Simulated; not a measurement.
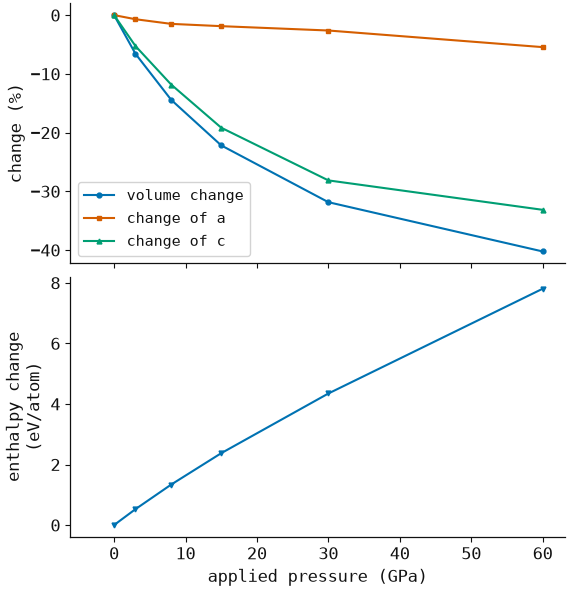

The picture above shows the volume change, change of a, change of c and enthalpy change against applied pressure for BaAu₂, space group P6/mmm (No. 191).

Cell as given: a = 4.880 Å, b = 4.880 Å, c = 4.236 Å, α = 90.00°, β = 90.00°, γ = 120.00°; 3 atoms.

Calculation: volume, enthalpy and cell of a crystal along a series of hydrostatic pressures at zero temperature, keeping its symmetry; changes are against the given cell; the k mesh follows the cell and the gap; plane waves with PAW datasets, Γ-centred k mesh; energies extrapolated to zero smearing. Level: PBE, no spin polarisation.

- wave cutoff: 420 eV
- occupations: Gaussian
- k mesh at zero pressure: 12×12×10
- smearing width at zero pressure: 0.1 eV

The change of b equals the change of a.

The point at applied pressure −3 GPa is left out of the plot. What does the calculation give there?

| applied pressure (GPa) | volume change (%) | change of a (%) | change of c (%) | enthalpy change (eV/atom) |
| --- | --- | --- | --- | --- |
| −3 | 9.07 | 1.51 | 5.84 | −0.57 |

Time and hardware: 7 timed runs behind this (inputs of 3 atoms) needed 63 to 77 s of wall time each (median 68 s), on one thread of AMD EPYC 7B13 (Zen 3), where recorded. Of these: PBE cell relaxation, 77 s. Some hosts were shared, so the times are rough. The program was a development build.
